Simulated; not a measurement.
N

```yaml
crystal:
  lattice:
    - [3.57457, 0.00000, 0.00000]
    - [-1.78728, 3.09567, 0.00000]
    - [0.00000, 0.00000, 5.71330]
  atoms:
    - { symbol: N, position: [0.33333, 0.66667, 0.25000] }
    - { symbol: N, position: [0.66667, 0.33333, 0.75000] }
```

Space group P6₃/mmc; changed on purpose from its base cell (strain -0.015 along x and y, -0.030 along z, atoms carried along); spin-polarised.

Method: DFT LDA, scalar-relativistic, plane waves, PAW.

The density is the valence pseudo-density of a PAW calculation; it isn't the true density close to the nuclei.

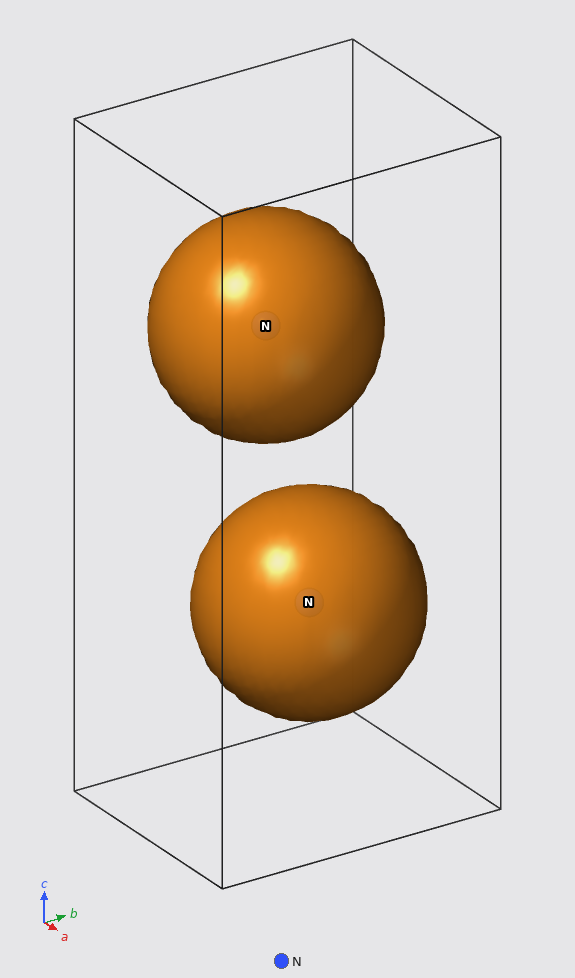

Figure 1. Isosurfaces of the spin density at +0.15 (orange) and −0.15 e/Å³ (purple), seen slightly off an axis.

Where is the spin, and how is it ordered?

Answer. The largest spin moments sit on N: +2.9 μB (×2) in one cell of 2 atoms: parallel moments (a ferromagnetic arrangement) in this solution. The cell of the calculation (2 atoms) carries 6.0 μB of net spin moment. Only one sign reaches the isovalue.

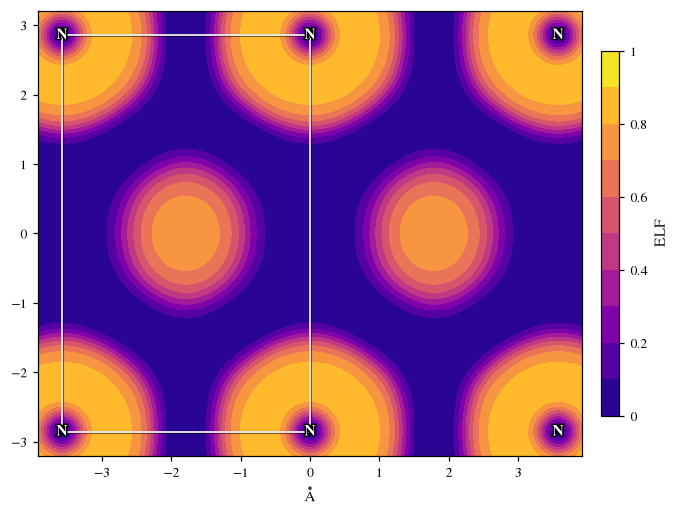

Figure 2. ELF on the (010) plane of the conventional cell.

Describe what can be read from this map.

Answer.
- Atoms in the plane: N.
- N–N (3.57 Å): the ELF is about 0 at the midpoint; no shared electron pair shows on this line.

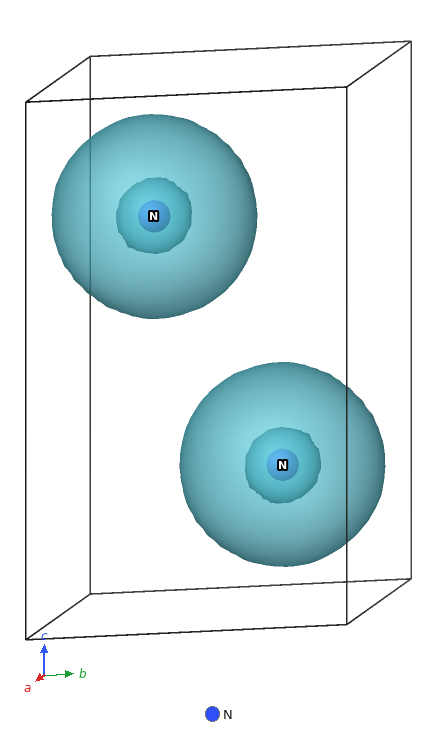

Figure 3. Isosurface of the electron localisation function at 0.75 (cyan), seen slightly off an axis. Core shells and regions of very low density are left out.

What do the ELF domains correspond to?

Answer. The surface consists of two regions wrapped around N (the valence shell of each), counted in one cell of 2 atoms. Regions shared between cells count once. Profiles from the grid: N–N (3.52 Å): the ELF is about 0 at the midpoint; no shared electron pair shows on this line.

Metal or insulator at this level of theory?

Answer. It is gapped, with a Kohn–Sham gap of 2.1 eV on the k-point mesh (the band edges may lie off the mesh, which would make the gap smaller).

Timing: the LDA single point behind this (2 atoms in its input) took 6.2 s of wall time on one thread of Arm Neoverse V1, with a peak memory of 0.33 GiB. The command was `dft run input.yaml --threads 1 --pin off --max-ram 2560MiB --backend cpu --events-out ev --progress --plain --runs-dir out`. The host was shared with other jobs. The program was a development build.
